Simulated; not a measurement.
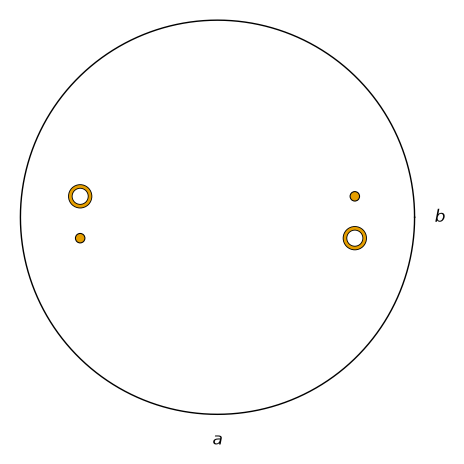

Stereographic projection: filled dots lie in the upper hemisphere, open rings in the lower. The c axis points at the viewer. The poles are all faces of one general form. Computed from the symmetry operations of a computed or model structure of composition SiO2.

> Identify the point group and its elements.

222 (D2), order 4, orthorhombic system: three twofold axes.

> Which physical properties does it allow?

It is not centrosymmetric; not polar, but piezoelectricity is allowed; it has proper rotations alone, so the crystal is chiral.

The r2SCAN relaxation behind this (12 atoms in its input) took 2.4 min of wall time on one NVIDIA H100 GPU, with 2 threads of AMD EPYC 7R13 (Zen 3). The host was shared, and the program was a development build.
